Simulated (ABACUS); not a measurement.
# Run report: Bi, band-structure run (part 2 of 3)

Continued. System: Bi (R-3m, 2 atoms in the cell). Method: Kohn-Sham DFT of a periodic cell, PBE, spin-orbit coupling, PseudoDojo NC FR 0.4 PBE stringent, no spin polarisation (ABACUS 3.10.1); cutoff 1360.57 eV, 4×4×4 k-mesh, fermi-dirac of 0.05 eV. The structure derives from an entry of the Crystallography Open Database.

Geometry of the input (Å; fractional positions):
```
2.2675  1.3091  3.9380
-2.2675  1.3091  3.9380
0.0000  -2.6183  3.9380
Bi 0.7660  0.7660  0.7660
Bi 0.2340  0.2340  0.2340
```

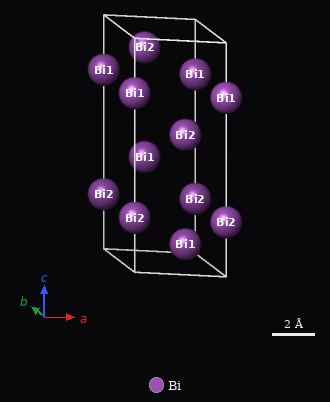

Figure 1. The structure as given in the input (spheres-only view of the cell 3 times as large as that of the calculation, set on its symmetry axes, seen slightly off an axis; atoms are numbered from 1 in the order of the input).

## What the program printed, continued
```
 STATE ENERGY(eV) AND OCCUPATIONS    NSPIN == 4
 1/64 kpoint (Cartesian) = 0.0000 0.0000 0.0000 (2008 pws)
       1       -141.416      0.0156250
       2       -141.416      0.0156250
       3       -141.416      0.0156250
       4       -141.416      0.0156250
       5       -96.8910      0.0156250
       6       -96.8910      0.0156250
       7       -96.6624      0.0156250
       8       -96.6624      0.0156250
       9       -73.0809      0.0156250
      10       -73.0809      0.0156250
      11       -73.0584      0.0156250
      12       -73.0584      0.0156250
      13       -73.0111      0.0156250
      14       -73.0111      0.0156250
      15       -73.0019      0.0156250
      16       -73.0019      0.0156250
      17       -12.8449      0.0156250
      18       -12.8449      0.0156250
      19       -12.8309      0.0156250
      20       -12.8309      0.0156250
      21       -12.7703      0.0156250
      22       -12.7703      0.0156250
      23       -12.7635      0.0156250
      24       -12.7635      0.0156250
      25       -9.95550      0.0156250
      26       -9.95550      0.0156250
      27       -9.93332      0.0156250
      28       -9.93332      0.0156250
      29       -9.93028      0.0156250
      30       -9.93028      0.0156250
      31       -9.71881      0.0156250
      32       -9.71881      0.0156250
      33       -9.71724      0.0156250
      34       -9.71724      0.0156250
      35       -9.71095      0.0156250
      36       -9.71095      0.0156250
      37       -1.44088      0.0156250
      38       -1.44088      0.0156250
      39        4.23523      0.0156250
      40        4.23523      0.0156250
      41        8.88166      0.0156250
      42        8.88166      0.0156250
      43        10.9881      0.0156250
      44        10.9881      0.0156250
      45        11.1869      0.0156230
      46        11.1869      0.0156230
      47        12.8978    1.66767e-13
      48        12.8978    1.66767e-13
      49        15.1794    2.53705e-33
      50        15.1794    2.53705e-33
      51        15.5964    6.05215e-37
      52        15.5964    6.05215e-37
      53        17.6433    1.00648e-54
      54        17.6433    1.00648e-54
      55        17.7246    1.97989e-55
      56        17.7246    1.97989e-55
      57        18.0997    1.09447e-58
      58        18.0997    1.09447e-58
      59        18.4431    1.13772e-61
      60        18.4431    1.13772e-61
      61        19.9511    9.06960e-75
      62        19.9511    9.06960e-75
      63        19.9574    7.99804e-75
      64        19.9574    7.99804e-75
      65        30.4119        0.00000
      66        30.4119        0.00000
      67        32.3495        0.00000
      68        32.3495        0.00000

 2/64 kpoint (Cartesian) = 0.055127 0.031827 0.021161 (2001 pws)
       1       -141.416      0.0156250
       2       -141.416      0.0156250
       3       -141.416      0.0156250
       4       -141.416      0.0156250
       5       -96.7187      0.0156250
       6       -96.7187      0.0156250
       7       -96.6204      0.0156250
       8       -96.6204      0.0156250
       9       -73.0355      0.0156250
      10       -73.0355      0.0156250
      11       -73.0169      0.0156250
      12       -73.0169      0.0156250
      13       -73.0003      0.0156250
      14       -73.0003      0.0156250
      15       -72.9923      0.0156250
      16       -72.9923      0.0156250
      17       -12.8334      0.0156250
      18       -12.8334      0.0156250
      19       -12.8210      0.0156250
      20       -12.8210      0.0156250
      21       -12.7732      0.0156250
      22       -12.7732      0.0156250
      23       -12.7668      0.0156250
      24       -12.7668      0.0156250
      25       -9.93798      0.0156250
      26       -9.93798      0.0156250
      27       -9.92765      0.0156250
      28       -9.92765      0.0156250
      29       -9.88277      0.0156250
      30       -9.88277      0.0156250
      31       -9.77289      0.0156250
      32       -9.77289      0.0156250
      33       -9.74319      0.0156250
      34       -9.74319      0.0156250
      35       -9.72143      0.0156250
      36       -9.72143      0.0156250
      37      -0.860887      0.0156250
      38      -0.860887      0.0156250
      39        3.02981      0.0156250
      40        3.02981      0.0156250
      41        9.18988      0.0156250
      42        9.18988      0.0156250
      43        10.6828      0.0156250
      44        10.6828      0.0156250
      45        11.1709      0.0156235
      46        11.1709      0.0156235
      47        12.2093    1.59400e-07
      48        12.2093    1.59400e-07
      49        13.6809    2.63040e-20
      50        13.6809    2.63040e-20
      51        14.1276    3.46545e-24
      52        14.1276    3.46545e-24
      53        18.1272    6.31501e-59
      54        18.1272    6.31501e-59
      55        18.4236    1.67941e-61
      56        18.4236    1.67941e-61
      57        18.8719    2.14707e-65
      58        18.8719    2.14707e-65
      59        21.2898    2.13914e-86
      60        21.2898    2.13914e-86
      61        23.2163        0.00000
      62        23.2163        0.00000
      63        23.8077        0.00000
      64        23.8077        0.00000
      65        26.6811        0.00000
      66        26.6811        0.00000
      67        28.1875        0.00000
      68        28.1875        0.00000

 3/64 kpoint (Cartesian) = 0.11025 0.063655 0.042323 (1993 pws)
       1       -141.416      0.0156250
       2       -141.416      0.0156250
       3       -141.416      0.0156250
       4       -141.416      0.0156250
       5       -96.6344      0.0156250
       6       -96.6344      0.0156250
       7       -96.6233      0.0156250
       8       -96.6233      0.0156250
       9       -73.0071      0.0156250
      10       -73.0071      0.0156250
      11       -73.0032      0.0156250
      12       -73.0032      0.0156250
      13       -72.9997      0.0156250
      14       -72.9997      0.0156250
      15       -72.9933      0.0156250
      16       -72.9933      0.0156250
      17       -12.8224      0.0156250
      18       -12.8224      0.0156250
      19       -12.8063      0.0156250
      20       -12.8063      0.0156250
      21       -12.7796      0.0156250
      22       -12.7796      0.0156250
      23       -12.7690      0.0156250
      24       -12.7690      0.0156250
      25       -9.91310      0.0156250
      26       -9.91310      0.0156250
      27       -9.88493      0.0156250
      28       -9.88493      0.0156250
      29       -9.83303      0.0156250
      30       -9.83303      0.0156250
      31       -9.83300      0.0156250
      32       -9.83300      0.0156250
      33       -9.77630      0.0156250
      34       -9.77630      0.0156250
      35       -9.76150      0.0156250
      36       -9.76150      0.0156250
      37       0.496546      0.0156250
      38       0.496546      0.0156250
      39        1.13954      0.0156250
      40        1.13954      0.0156250
      41        9.85948      0.0156250
      42        9.85948      0.0156250
      43        9.87656      0.0156250
      44        9.87656      0.0156250
      45        11.5704      0.0122394
      46        11.5704      0.0122394
      47        11.6363     0.00768097
      48        11.6363     0.00768097
      49        12.4662    9.35474e-10
      50        12.4662    9.35474e-10
      51        12.8897    1.95960e-13
      52        12.8897    1.95960e-13
      53        20.4381    5.34703e-79
      54        20.4381    5.34703e-79
      55        20.9558    1.70284e-83
      56        20.9558    1.70284e-83
      57        21.6953        0.00000
      58        21.6953        0.00000
      59        22.1686        0.00000
      60        22.1686        0.00000
      61        22.5212        0.00000
      62        22.5212        0.00000
      63        22.6839        0.00000
      64        22.6839        0.00000
      65        27.8582        0.00000
      66        27.8582        0.00000
      67        28.5772        0.00000
      68        28.5772        0.00000

 4/64 kpoint (Cartesian) = 0.16538 0.095482 0.063484 (1992 pws)
       1       -141.416      0.0156250
       2       -141.416      0.0156250
       3       -141.416      0.0156250
       4       -141.416      0.0156250
       5       -96.7187      0.0156250
       6       -96.7187      0.0156250
       7       -96.6204      0.0156250
       8       -96.6204      0.0156250
       9       -73.0355      0.0156250
      10       -73.0355      0.0156250
      11       -73.0169      0.0156250
      12       -73.0169      0.0156250
      13       -73.0003      0.0156250
      14       -73.0003      0.0156250
      15       -72.9923      0.0156250
      16       -72.9923      0.0156250
      17       -12.8334      0.0156250
      18       -12.8334      0.0156250
      19       -12.8210      0.0156250
      20       -12.8210      0.0156250
      21       -12.7732      0.0156250
      22       -12.7732      0.0156250
      23       -12.7668      0.0156250
      24       -12.7668      0.0156250
      25       -9.93798      0.0156250
      26       -9.93798      0.0156250
      27       -9.92765      0.0156250
      28       -9.92765      0.0156250
      29       -9.88277      0.0156250
      30       -9.88277      0.0156250
      31       -9.77289      0.0156250
      32       -9.77289      0.0156250
      33       -9.74319      0.0156250
      34       -9.74319      0.0156250
      35       -9.72143      0.0156250
      36       -9.72143      0.0156250
      37      -0.860887      0.0156250
      38      -0.860887      0.0156250
      39        3.02981      0.0156250
      40        3.02981      0.0156250
      41        9.18988      0.0156250
      42        9.18988      0.0156250
      43        10.6828      0.0156250
      44        10.6828      0.0156250
      45        11.1709      0.0156235
      46        11.1709      0.0156235
      47        12.2093    1.59400e-07
      48        12.2093    1.59400e-07
      49        13.6809    2.63040e-20
      50        13.6809    2.63040e-20
      51        14.1276    3.46545e-24
      52        14.1276    3.46545e-24
      53        18.1272    6.31501e-59
      54        18.1272    6.31501e-59
      55        18.4236    1.67941e-61
      56        18.4236    1.67941e-61
      57        18.8719    2.14707e-65
      58        18.8719    2.14707e-65
      59        21.2898    2.13914e-86
      60        21.2898    2.13914e-86
      61        23.2163        0.00000
      62        23.2163        0.00000
      63        23.8077        0.00000
      64        23.8077        0.00000
      65        26.6811        0.00000
      66        26.6811        0.00000
      67        28.1875        0.00000
      68        28.1875        0.00000

 5/64 kpoint (Cartesian) = -0.055127 0.031827 0.021161 (1995 pws)
       1       -141.416      0.0156250
       2       -141.416      0.0156250
       3       -141.416      0.0156250
       4       -141.416      0.0156250
       5       -96.7187      0.0156250
       6       -96.7187      0.0156250
       7       -96.6204      0.0156250
       8       -96.6204      0.0156250
       9       -73.0355      0.0156250
      10       -73.0355      0.0156250
      11       -73.0169      0.0156250
      12       -73.0169      0.0156250
      13       -73.0003      0.0156250
      14       -73.0003      0.0156250
      15       -72.9923      0.0156250
      16       -72.9923      0.0156250
      17       -12.8334      0.0156250
      18       -12.8334      0.0156250
      19       -12.8210      0.0156250
      20       -12.8210      0.0156250
      21       -12.7732      0.0156250
      22       -12.7732      0.0156250
      23       -12.7668      0.0156250
      24       -12.7668      0.0156250
      25       -9.93798      0.0156250
      26       -9.93798      0.0156250
      27       -9.92765      0.0156250
      28       -9.92765      0.0156250
      29       -9.88277      0.0156250
      30       -9.88277      0.0156250
      31       -9.77289      0.0156250
      32       -9.77289      0.0156250
      33       -9.74319      0.0156250
      34       -9.74319      0.0156250
      35       -9.72143      0.0156250
      36       -9.72143      0.0156250
      37      -0.860887      0.0156250
      38      -0.860887      0.0156250
      39        3.02981      0.0156250
      40        3.02981      0.0156250
      41        9.18988      0.0156250
      42        9.18988      0.0156250
      43        10.6828      0.0156250
      44        10.6828      0.0156250
      45        11.1709      0.0156235
      46        11.1709      0.0156235
      47        12.2093    1.59400e-07
      48        12.2093    1.59400e-07
      49        13.6809    2.63040e-20
      50        13.6809    2.63040e-20
      51        14.1276    3.46545e-24
      52        14.1276    3.46545e-24
      53        18.1272    6.31501e-59
      54        18.1272    6.31501e-59
      55        18.4236    1.67941e-61
      56        18.4236    1.67941e-61
      57        18.8719    2.14707e-65
      58        18.8719    2.14707e-65
      59        21.2898    2.13914e-86
      60        21.2898    2.13914e-86
      61        23.2163        0.00000
      62        23.2163        0.00000
      63        23.8077        0.00000
      64        23.8077        0.00000
      65        26.6811        0.00000
      66        26.6811        0.00000
      67        28.1875        0.00000
      68        28.1875        0.00000

 6/64 kpoint (Cartesian) = 0.0000 0.063655 0.042323 (1989 pws)
       1       -141.416      0.0156250
       2       -141.416      0.0156250
       3       -141.416      0.0156250
       4       -141.416      0.0156250
       5       -96.6645      0.0156250
       6       -96.6645      0.0156250
       7       -96.6192      0.0156250
       8       -96.6192      0.0156250
       9       -73.0184      0.0156250
      10       -73.0184      0.0156250
      11       -73.0062      0.0156250
      12       -73.0062      0.0156250
      13       -73.0004      0.0156250
      14       -73.0004      0.0156250
      15       -72.9916      0.0156250
      16       -72.9916      0.0156250
      17       -12.8422      0.0156250
      18       -12.8422      0.0156250
      19       -12.8129      0.0156250
      20       -12.8129      0.0156250
      21       -12.7785      0.0156250
      22       -12.7785      0.0156250
      23       -12.7603      0.0156250
      24       -12.7603      0.0156250
      25       -9.95280      0.0156250
      26       -9.95280      0.0156250
      27       -9.91051      0.0156250
      28       -9.91051      0.0156250
      29       -9.88067      0.0156250
      30       -9.88067      0.0156250
      31       -9.78899      0.0156250
      32       -9.78899      0.0156250
      33       -9.74527      0.0156250
      34       -9.74527      0.0156250
      35       -9.70488      0.0156250
      36       -9.70488      0.0156250
      37      -0.728424      0.0156250
      38      -0.728424      0.0156250
      39        3.08650      0.0156250
      40        3.08650      0.0156250
      41        8.46653      0.0156250
      42        8.46653      0.0156250
      43        9.56804      0.0156250
      44        9.56804      0.0156250
      45        10.2286      0.0156250
      46        10.2286      0.0156250
      47        13.8614    7.12055e-22
      48        13.8614    7.12055e-22
      49        14.3784    2.29884e-26
      50        14.3784    2.29884e-26
      51        15.8085    8.70234e-39
      52        15.8085    8.70234e-39
      53        17.4864    2.32131e-53
      54        17.4864    2.32131e-53
      55        19.5174    5.31079e-71
      56        19.5174    5.31079e-71
      57        19.9522    8.88253e-75
      58        19.9522    8.88253e-75
      59        20.2749    1.39846e-77
      60        20.2749    1.39846e-77
      61        21.4397    1.06735e-87
      62        21.4397    1.06735e-87
      63        25.4450        0.00000
      64        25.4450        0.00000
      65        27.0234        0.00000
      66        27.0234        0.00000
      67        27.4677        0.00000
      68        27.4677        0.00000

[... levels at 58 further k points ...]

-------------------------------------------------------------------------------------------
       Total Magnetism (uB)                    x                    y                    z
-------------------------------------------------------------------------------------------
                        Bi1         0.0000000000         0.0000000000         0.0000000000
                        Bi2         0.0000000000         0.0000000000         0.0000000000
-------------------------------------------------------------------------------------------

-------------------------------------------------------------------------------------------
       Total Magnetism (uB)       Magnitude (uB)       Polar (degree)     Azimuth (degree)
-------------------------------------------------------------------------------------------
                        Bi1         0.0000000000                 -nan         0.0000000000
                        Bi2         0.0000000000                 -nan         0.0000000000
-------------------------------------------------------------------------------------------

 correction force for each atom along direction 1 is -1.53781e-14
 correction force for each atom along direction 2 is -3.18062e-13
 correction force for each atom along direction 3 is -2.09250e-13
------------------------------------------------------------------------------------------
 TOTAL-FORCE (eV/Angstrom)
------------------------------------------------------------------------------------------
                       Bi1         0.0000000000         0.0000000000        -0.1037128804
                       Bi2         0.0000000000         0.0000000000         0.1037128804
------------------------------------------------------------------------------------------

----------------------------------------------------------------
 TOTAL-STRESS (KBAR)
----------------------------------------------------------------
        19.6250295221         0.0000001307        -0.0000001160
         0.0000001307        19.6250264552        -0.0000001192
        -0.0000001160        -0.0000001192        11.1695741099
----------------------------------------------------------------
 TOTAL-PRESSURE: 16.806543 KBAR

 --------------------------------------------
 !FINAL_ETOT_IS -12644.5202381750095810 eV
 --------------------------------------------
```

## Standard output
```
ABACUS v3.10.1

               Atomic-orbital Based Ab-initio Computation at UStc

%%%%%%%%%%%%%%%%%%%%%%%%%%%%%%%%%%%%%%%%%%%%%%%%%%%%%%%%%%%%%%%%%%%%%%%%%%%%%%%%%%%%%%%%%%%%%%%%%%%%%%%%%
 Warning: the number of valence electrons in pseudopotential > 5 for Bi: [Xe] 4f14 5d10 6s2 6p3
 Pseudopotentials with additional electrons can yield (more) accurate outcomes, but may be less efficient.
 If you're confident that your chosen pseudopotential is appropriate, you can safely ignore this warning.
%%%%%%%%%%%%%%%%%%%%%%%%%%%%%%%%%%%%%%%%%%%%%%%%%%%%%%%%%%%%%%%%%%%%%%%%%%%%%%%%%%%%%%%%%%%%%%%%%%%%%%%%%

 UNIFORM GRID DIM        : 60 * 60 * 60
 UNIFORM GRID DIM(BIG)   : 20 * 20 * 20
 ---------------------------------------------------------
 Self-consistent calculations for electrons
 ---------------------------------------------------------
 SPIN    KPOINTS         PROCESSORS  THREADS     NBASE
 4       64              4           4           88
 ---------------------------------------------------------
 Use Systematically Improvable Atomic bases
 ---------------------------------------------------------
 ELEMENT ORBITALS        NBASE       NATOM       XC
 Bi      3s3p2d-8au      22          2
 ---------------------------------------------------------
 Initial plane wave basis and FFT box
 ---------------------------------------------------------
 -------------------------------------------
 SELF-CONSISTENT :
```

Command: `OMP_NUM_THREADS=1 mpirun -np 4 abacus > log`.
